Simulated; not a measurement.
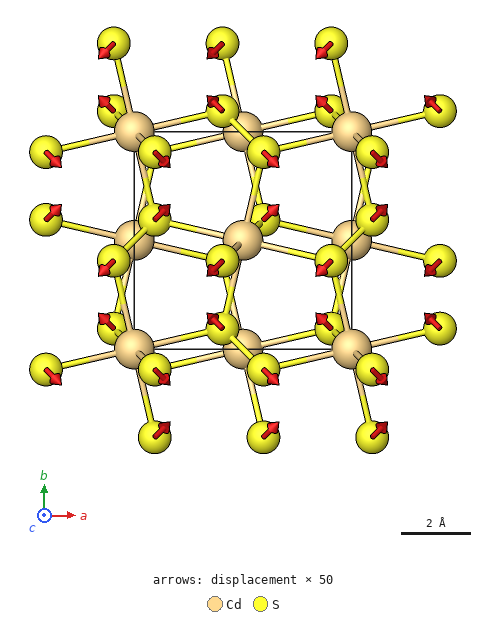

This is a relaxation of a crystal of CdS$_{2}$ (built on the database structure type). The starting structure is drawn; red arrows show the displacements (the part carried along by the change of the cell is left out), 50 times their true length.

Style: ball-and-stick. Shown: the cell of the calculation, along the c axis.

The calculation used DFT, PBEsol, plane waves, PAW. Set-up: plane-wave cutoff 420 eV; k-point mesh 4 × 4 × 4; occupations fermi dirac; smearing width 0.03 eV; no spin polarisation; cell and atoms relaxed; force threshold 0.01 eV/Å; at most 120 steps.

Question: What did the optimiser do to the structure, and how much energy did it gain?

Answer: The largest moves relative to the cell, 0.016 Å, are those of S atoms. Cd stays in place. The drawn cell changes as follows: a = b = c 6.353 → 6.280 Å (−1.2 %); the volume changes by −3.4 %. Some distances before and after: Cd–S 2.714 → 2.678 Å, S–S 2.073 → 2.082 Å. The space group stays Pa-3 (No. 205). After 3 accepted moves (4 points after the start) the energy has fallen by 5.8 meV per atom. The largest force component goes from 0.13 to 0.0034 eV/Å. The pressure goes from −1.88 to 0.01 GPa. The SCF was repeated once at an unchanged geometry on a basis and grid sized afresh for the cell, which shifted the energy by 0.1 meV per atom at most.

Run time: the PBEsol relaxation behind this (12 atoms in its input) took 11 s (wall time) on 4 threads of Intel Xeon 6975P-C (Granite Rapids), with a peak memory of 0.88 GiB. Launch command: `dft run input.yaml --threads 4 --pin off --max-ram 4608MiB --backend cpu --events-out ev --progress --plain --runs-dir out`. The host was shared, so the time is rough. The program was a development build.
